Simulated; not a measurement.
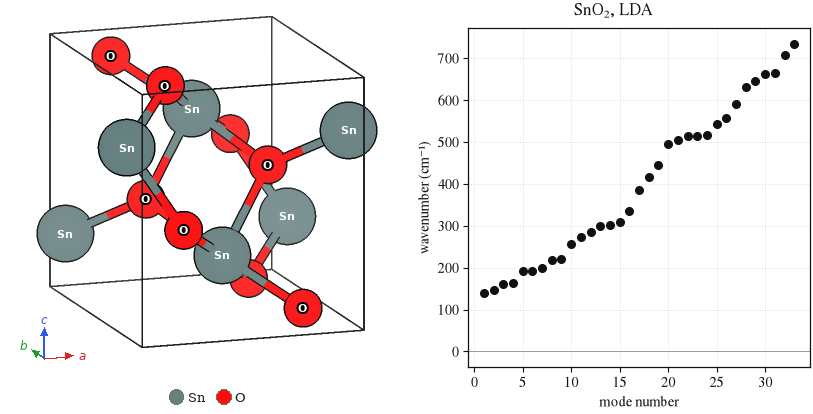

Method: harmonic phonon frequencies at the zone centre with atoms at rest in the given cell, without the long-range term of polar modes, the three translations left out, imaginary frequencies are negative; plane waves with PAW datasets, Γ-centred k mesh. Level: LDA, no spin polarisation.

```tsv
setting	value
wave cutoff	420 eV
k mesh	6×6×6
occupations	fixed
pressure	0 GPa
phonon method	linear response
```

Structure:
```cif
data_structure
_symmetry_space_group_name_H-M 'P 1'
_symmetry_Int_Tables_number 1
_cell_length_a 4.7034
_cell_length_b 5.6950
_cell_length_c 5.2042
_cell_angle_alpha 90.000
_cell_angle_beta 90.000
_cell_angle_gamma 90.000
_cell_volume 139.40
loop_
_atom_site_label
_atom_site_type_symbol
_atom_site_fract_x
_atom_site_fract_y
_atom_site_fract_z
_atom_site_occupancy
Sn1 Sn 0.50000 0.66731 0.75000 1
Sn2 Sn 0.00000 0.83269 0.25000 1
Sn3 Sn 0.50000 0.33269 0.25000 1
Sn4 Sn 0.00000 0.16731 0.75000 1
O1 O 0.73100 0.60491 0.07765 1
O2 O 0.23100 0.89509 0.92235 1
O3 O 0.76900 0.89509 0.57765 1
O4 O 0.26900 0.60491 0.42235 1
O5 O 0.73100 0.39509 0.57765 1
O6 O 0.23100 0.10491 0.42235 1
O7 O 0.76900 0.10491 0.07765 1
O8 O 0.26900 0.39509 0.92235 1
```

Figure. Zone-centre optical phonon frequencies (the three acoustic modes are left out) for SnO₂, space group Pbcn (No. 60). The conventional cell is drawn beside the plot.

No frequency is imaginary, so the structure is stable to these displacements (zone-boundary modes weren't tested here). The highest mode lies at 734.6 cm⁻¹ (without the field of polar modes).

Note: response not fully shown to be converged on the k mesh.

The LDA phonon run behind this took 3.4 min of wall time on 4 threads of Intel Xeon 6975P-C (Granite Rapids), with a peak memory of 4.3 GiB. Launch command: `dft run input.yaml --threads 4 --pin off --max-ram 12288MiB --backend cpu --events-out ev --progress --plain --runs-dir out`. The host was shared, so the time is rough. The program was a development build.
